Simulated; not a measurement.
**Band-structure calculation of P**

System: P (Pm-3m, 1 atom in the cell).
Method: DFT PBE+D3(BJ), scalar-relativistic, plane waves, PAW, no spin polarisation.

The structure derives from an entry of the Crystallography Open Database. Figures and captions count atoms from 1; the log counts them from 0 in places.

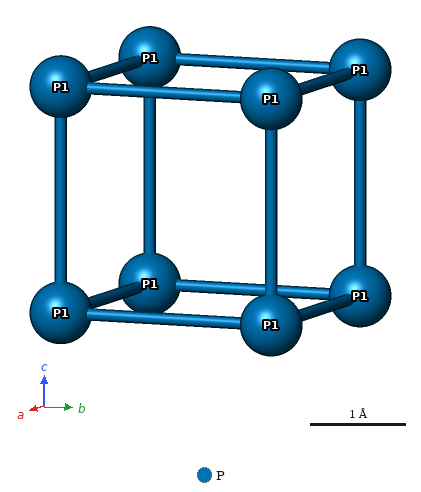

Figure 1. The structure (ball-and-stick view of the cell of the calculation, seen slightly off an axis; atoms are numbered from 1 in the order of the input). Near neighbours in the crystal (not all of them lie inside the picture): P has 6 P at 2.41 Å.

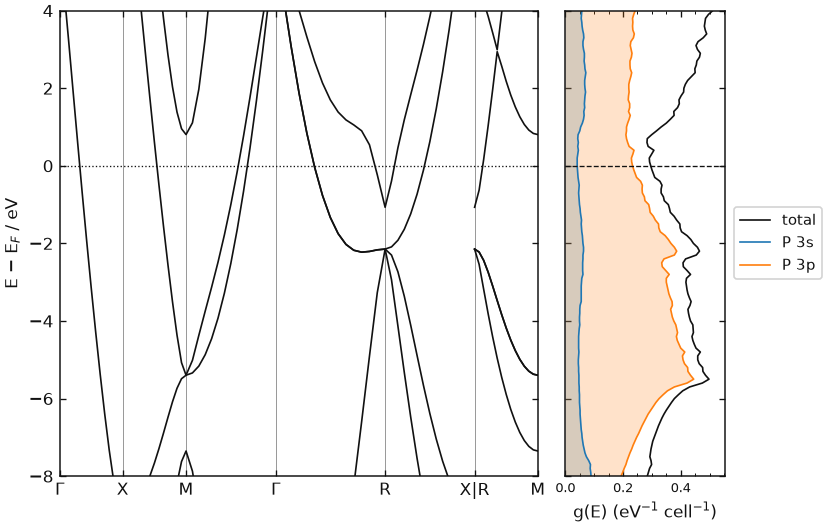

Figure 2. Band structure along Γ–X–M–Γ–R–X|R–M and density of states (projected on Löwdin-orthogonalised atomic shells), with energies from the Fermi level. Bands cross the Fermi level: a metal at this level of theory.

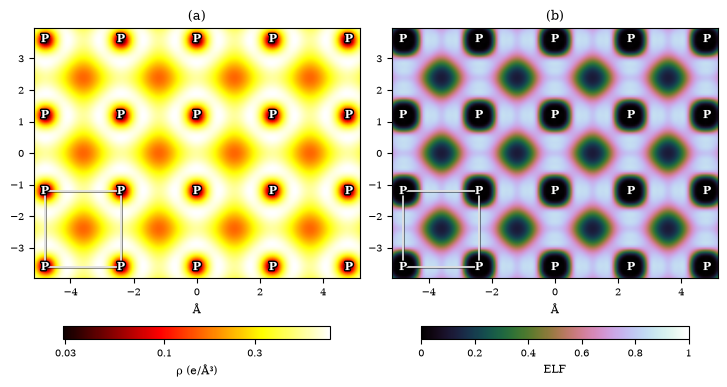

Figure 3. (a) valence charge density (pseudo); (b) ELF on the (010) plane of the conventional cell. P–P (2.41 Å): ρ is about 0.55 e/Å³ halfway; the ELF peaks at about 0.85 between the atoms, which marks a covalent bond. Away from the nuclei the density in this plane falls to 0.16 e/Å³ at its lowest. The fields are those of the smooth PAW valence density.

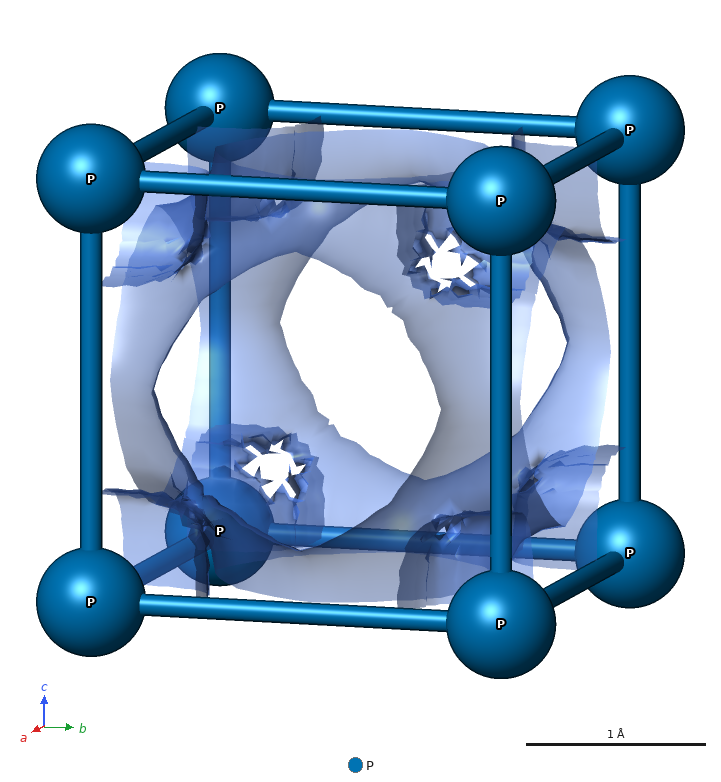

Figure 4. Isosurface of the electron localisation function at 0.7 (blue), seen slightly off an axis. Core shells and regions of very low density are left out. Sticks mark near contacts. The outline is the cell set on symmetry axes. The ELF exceeds this value in one network that runs through the whole crystal, counted in one cell of 1 atoms.  Values along some short contacts: P–P (2.41 Å): the ELF peaks at about 0.85 between the atoms, as expected for localised, shared-pair bonding.

The input and output of the run follow.

### Input
```yaml
crystal:
  lattice:
    - [2.4072602641, 0.0, 0.0]
    - [0.0, 2.4072602641, 0.0]
    - [0.0, 0.0, 2.407368609]
  atoms:
    - { symbol: P, position: [0.0, 0.0, 0.0] }
basis:
  ecutwfc: 420
kpoints:
  mp_grid: { grid: [18, 18, 18] }
  band_path:
    path:
      - [[0.0, 0.0, 0.0], [0.0, 0.4999925, 0.0], [0.4999925, 0.4999925, 0.0], [0.0, 0.0, 0.0], [0.4999925, 0.4999925, 0.500015], [0.0, 0.4999925, 0.0]]
      - [[0.4999925, 0.4999925, 0.500015], [0.4999925, 0.4999925, 0.0]]
    npoints: 14
hamiltonian:
  xc: pbe
  dispersion: d3bj
scf:
  occupations: { method: gaussian, width: 0.1 }
  n_extra_bands: 6
output:
  forces: true
  stress: true
  eigenvalues: true
  populations: true
  dos: { projected: true, de: 0.02, nscf_kmesh: { grid: [27, 27, 27] } }
  bader: true
  write_density: true
  write_potential: true
  elf: true
  volumetric_format: npy
```

Run as:
```bash
dft run input.yaml --threads 1 --pin off --max-ram 2560MiB --backend cpu --events-out ev --progress --plain --runs-dir out
```

### Log
```
Warning: 32 symmetry operations that the atoms keep within the bar at which the run's group was sought (crystal.symmetry.tolerance 1.0e-5, or twice it) were not taken beside the 16 unitary ones that the detection took (of a slab, those that keep its plane). If the more symmetric cell is meant, write the vectors of crystal.lattice to more decimals, or, with the positions in fractional coordinates, give it by lengths and angles (which lays the cell in the standard orientation, to which the deck's other Cartesian keys then refer), with the lengths that are meant to be equal typed equal, the angles likewise, and each angle that the symmetry fixes typed at its exact value (of a frozen-density pass: in the run whose state it reads). The detection then takes those 32 too, where the atoms keep them as a group. The lattice (crystal.lattice as typed, or as saved on a frozen-density pass laid at its state's geometry) misses each of them by more than the tolerance, the farthest off changing a squared length by the fraction 9.0e-5. The run does not impose them: its cell is that one, or, where this deck is also told that its lattice was moved onto its group, that cell laid onto the operations that were taken. If the cell is strained on purpose, what lies past the tolerance is rightly left out.
scf.n_extra_bands = 6 over 3 filled bands (N_el = 5.0): the run solves 9 bands
Engine: dft, aarch64-unknown-linux-gnu
Pseudopotentials: kind: paw
Pseudopotential: P, paw, valence charge 5, recommended cutoff 420 eV (normal), P.paw
Functional definition: PBE
  parameter kappa = 0.804
  parameter beta = 0.06672455060314922
  exchange = pbe_x(kappa = kappa, mu = beta*pi^2/3)
  correlation = pbe_c(beta = beta)
Crystal: 1 atoms, lattice volume = 13.950 Å³
Basis set: ecut = 420 eV, 257 PW (Γ), exchange–correlation on 36×36×36 points (8 copies of the dense FFT grid, shifted against one another)
Bands: 9, of which v1, the nominal top of the filled ones, is band 3 counted from 1 (2 counted from 0)
Symmetry: 16 space group operations
Space group: P4/mmm (ITA 123), of the structure as read, at distance tolerance 2.4e-5 Å
k-points: 550 of 5832
Non-local potential: P, projectors of the file, l = 0: 2, l = 1: 2, l = 2: 2
PAW form: soft (Blöchl's): semilocal exchange-correlation on the pseudo side does not see the compensation charge
PAW one-centre angular grid: P, 110 points (default); XC on 64 Gauss nodes
Initial density: superposition of atomic densities (neutral atoms: chi_scale 0, normalization atom), corrected by the library's trained network
Initial wavefunctions: pseudopotential atomic-orbital guess
Functional: x = pbe(κ = 0.804, μ = 0.2195149727645171), c = pbe(β = 0.06672455060314922)
SCF iter   1: F=—  HF=-756.069559 eV  |F-HF|=—  |Δ(HF+E_count)|=         —  Δρ=2.47e-3  dr2=5.44e-4  ethr=1.77e-3  ⟨swp⟩=6.2  Hψ=40889  notcnv=0  defer=165
preconditioner: auto → none  [metal: Δε(μ)=0.080 eV  Ē_g=19.564 eV  σ=0.100 eV  W_gap=0.43  n_scr=0 (ndim 8)  ℏωp=22.2 eV  f_vac=0.000  D(μ)=0.40/eV (n_scr^D=0)]
SCF iter   2: F=—  HF=-756.069564 eV  |F-HF|=—  |Δ(HF+E_count)|=   5.31e-6  Δρ=1.16e-3  dr2=8.97e-5  ethr=1.09e-5  ⟨swp⟩=1.7  Hψ=9839  notcnv=0  defer=213
SCF iter   3: F=—  HF=-756.069591 eV  |F-HF|=—  |Δ(HF+E_count)|=   2.69e-5  Δρ=1.81e-4  dr2=2.58e-6  ethr=1.79e-6  ⟨swp⟩=1.0  Hψ=4016  notcnv=0  defer=213
iter 4 did not close the SCF: its close was put off for the readings that it lacked (scf_convergence_deferred on its scf_iter line)
SCF iter   4: F=-756.069591 eV  HF=-756.069591 eV  |F-HF|=5.74e-9  |Δ(HF+E_count)|=   6.45e-7  Δρ=1.54e-5  dr2=3.04e-8  ethr=5.16e-8  ⟨swp⟩=1.4  Hψ=4317  notcnv=0  defer=213
iter 5 did not close the SCF: its close was put off for the readings that it lacked (scf_convergence_deferred on its scf_iter line)
SCF iter   5: F=-756.069591 eV  HF=-756.069591 eV  |F-HF|=2.11e-10  |Δ(HF+E_count)|=   3.58e-9  Δρ=1.85e-6  dr2=2.79e-10  ethr=6.07e-10  ⟨swp⟩=2.3  Hψ=5326  notcnv=0  defer=213
SCF iter   6: F=-756.069591 eV  HF=-756.069591 eV  |F-HF|=2.19e-11  |Δ(HF+E_count)|=  2.98e-10  Δρ=4.93e-7  dr2=4.00e-11  ethr=5.58e-12  ⟨swp⟩=8.0  Hψ=28741  notcnv=0
SCF 1 converged in 6 iterations: F = -756.069591 eV  dr2 = 4.00e-11
  greatest PAW one-centre occupation: 0.799 electrons in one spin orbital (limit 2), on the P atom at site 0 (counted from 0), in its partial waves of l = 0
NSCF: frozen V_eff on 86 k-points
NSCF: frozen V_eff on 1470 k-points
SCF converged after 6 iterations
Free energy (F): -756.069591 eV
Harris-Foulkes:  -756.069591 eV  (|F-HF|=2.19e-11)
Internal energy: -756.067605 eV  (E = F + TS)
E sigma→0 (E₀):  -756.068598 eV
Entropy (-TS):   -0.001987 eV (-1.987 meV/atom)
Fermi energy:    11.613445 eV
--- Per-component energies (eV) ---
  E_band       = 23.952604
  E_kinetic    = 72.628784
  E_local      = -22.874324  (includes V_loc(G=0)·N_el)
  E_nonlocal   = 33.325153
  E_hartree    = 5.317738
  E_xc         = -62.584964
  E_vxc        = -62.320041  (∫ρ·V_xc dr)
  E_paw        = -569.226271  (= ΣΔE_a)
  E_vpaw       = -7.442472  (= ΣTr[D̂ρ^β])
  E_aug_tail   = 0.000003  (compensation charges beyond the density's cutoff)
  E_ewald      = -212.147111
  E_disp       = -0.506612  (pairwise vdW)
  E_smearing   = -0.001987  (= −TS)
  E_closure    = -0.000000  (closes the sum)
  Σ components = -756.069591   (vs F -756.069591, Δ=0.00e0)
--- Forces (eV/Å), atoms counted from 1 ---
  atom   1  P     -0.00000000     0.00000000     0.00000000
  max |Σ_I F_I| component: 8.63e-32 eV/Å
--- Stress (GPa, compression-positive) ---
        0.047742       0.000000       0.000000
        0.000000       0.047742       0.000000
        0.000000       0.000000       0.040963
  P = ⅓ Tr σ = 0.0455 GPa (0.455 kbar)
--- Band table (eV; the first three rows and the last of 550) ---
  k-point 0: bands = ["-5.2444", "16.9569", "16.9588", "16.9588", "18.3620", "18.3625", "26.4965", "35.7627", "35.7627"]
  k-point 1: bands = ["-5.1716", "15.4407", "17.0166", "17.0166", "18.4197", "19.7856", "26.7430", "35.2897", "35.2897"]
  k-point 2: bands = ["-4.9536", "13.3947", "17.1888", "17.1888", "18.5888", "21.5099", "27.5122", "34.1175", "34.1175"]
  k-point 549: bands = ["9.4667", "9.4667", "9.4677", "10.5448", "16.1990", "16.1996", "16.1996", "22.6778", "42.3836"]
--- Löwdin populations: 1 site ---
  site symbol       q [e]
     0      P      4.9113
  spilling = 0.017733 (of n_electrons = 5.000000)
--- Bader charges: 1 site ---
  site symbol  charge [e]  shift [e]
     0      P      0.0000     0.0000
  estimated error of the sums over rays = 6.6e-7 e
```

### File bader_charges.tsv
```
# site	symbol	x_ang	y_ang	z_ang	partial_charge_e	electrons	volume_ang3	relative_density_drop	shared_charge_e	partial_wave_shift_e
# quadrature_error_electrons = 6.6e-7
0	P	0.0000	0.0000	0.0000	0.00000	15.00000	13.95	-	0.00000	0.00000
```

### File populations.tsv
```
# site	symbol	l	j	q
# orbitals = lowdin
# n_electrons = 5.000000
# spilling = 0.017733
0	P	0_3S	-	1.577050
0	P	1_3P	-	3.334285
```

### Key numbers

- outcome: converged
- space group (tolerance 0.01 Å): Pm-3m (221)
- electrons treated: 5
- free energy: −756.0696 eV
- Fermi energy: 11.613 eV
- gap on the k-point mesh: none (metallic)
- pressure: 0.05 GPa
- largest force (length of the vector): under 0.001 eV/Å
- hardware: 1 thread of Arm Neoverse V1, 112 GiB of memory available, shared host
- wall time: 19 s
- peak memory: 0.36 GiB

### Notes

The program warns: near-symmetries of the structure were not used.
